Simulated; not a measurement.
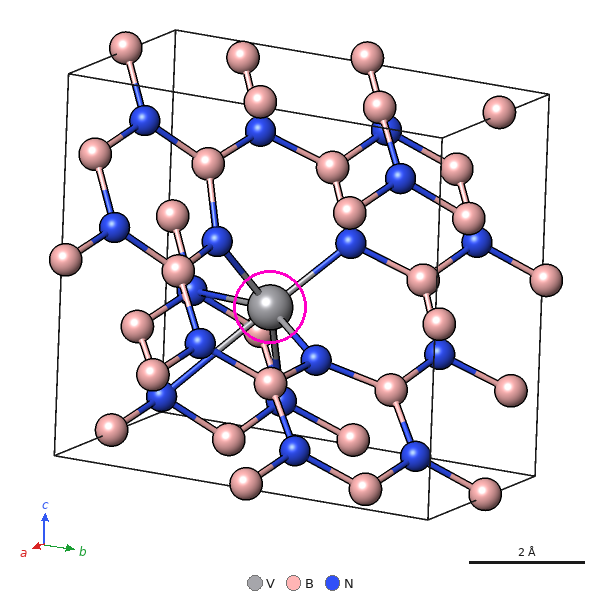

An orthographic ball-and-stick view of the structure, slightly off an axis. Lines trace the edges of the supercell. The host is BN, in a cell of 32 sites, and the cell carries a charge of +1. A ring marks the defect's site.

Question: What imperfection does the supercell contain?

Answer: Vanadium on a boron site (a substitutional impurity). It is bonded to six N at about 1.8 to 2.5 Å.

All computed values are from the program, DFT PBE+D3(BJ), scalar-relativistic, plane waves, PAW. Settings: a 420 eV plane-wave basis, 2×2×2 k-points, Gaussian smearing of 0.01 eV, collinear spins.

Question: Is a magnetic moment found?

Answer: Yes, 1.0 μB in the cell.

The atoms were relaxed in the host's cell with the program, DFT PBE+D3(BJ), scalar-relativistic, plane waves, PAW.

The PBE+D3(BJ) relaxation behind this (32 atoms in its input) took 1.9 min of wall time on 4 threads of Intel Xeon Platinum 8259CL (Skylake/Cascade Lake), with a peak memory of 1 GiB. The machine was shared, and the program was a development build.
